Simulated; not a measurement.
Take the following structure.

```yaml
crystal:
  lattice:
    - [3.06682, 0.00000, 0.00000]
    - [0.00000, 3.06682, 0.00000]
    - [0.00000, 0.00000, 2.93903]
  atoms:
    - { symbol: W, position: [0.00000, 0.00000, 0.00000] }
    - { symbol: W, position: [0.50000, 0.50000, 0.50000] }
```

What does this file describe?

The element is tungsten. The structure has I4/mmm (No. 139) symmetry and a body-centred tetragonal lattice. The cell holds two atoms.

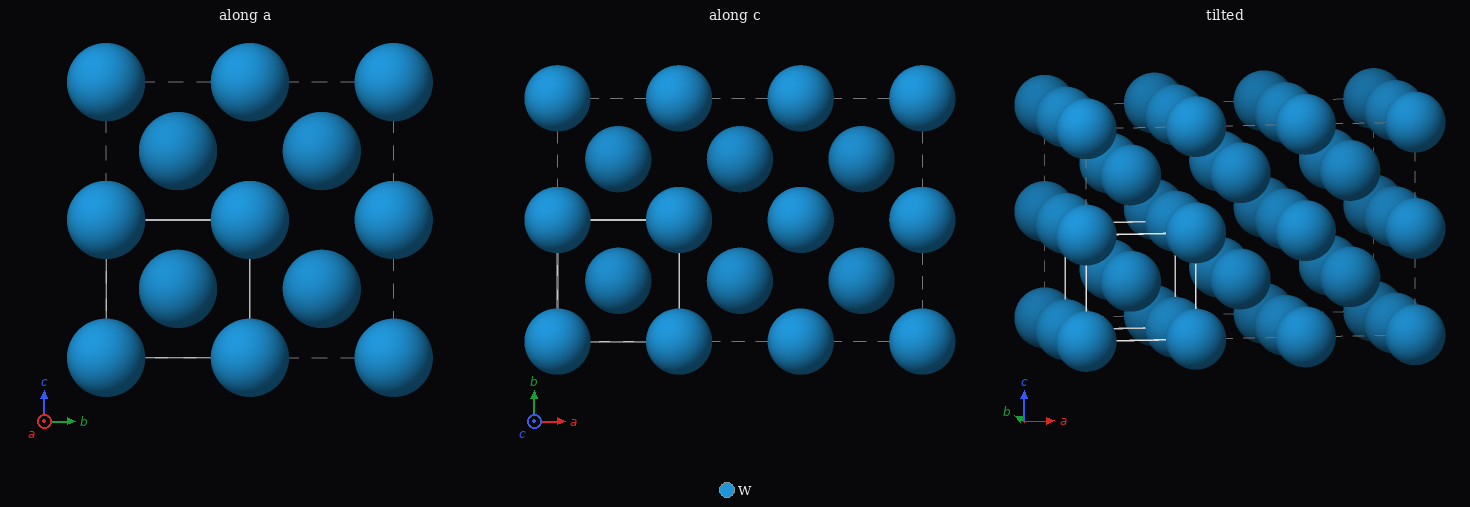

An orthographic spheres-only view of the structure, along the a axis, along the c axis and slightly off an axis. The conventional unit cell (solid box) is repeated to 3×2×2 cells. Colours: tungsten blue.

The initial geometry was a measured structure from the Crystallography Open Database. The cell was then strained or its atoms displaced on purpose. The program was used for an electronic-structure calculation on it.

At this level of theory the cell isn't at rest (compressed, at 65 GPa), so its distances can differ from those at equilibrium, the more so the softer the solid.

Run time: the PBE single point behind this took 4.1 s on one thread of Arm Neoverse V2, with a peak memory of 0.36 GiB. Launch command: `dft run input.yaml --threads 1 --pin off --max-ram 2560MiB --backend cpu --events-out ev --progress --plain --runs-dir out`. The host was shared with other jobs. The program was a development build.
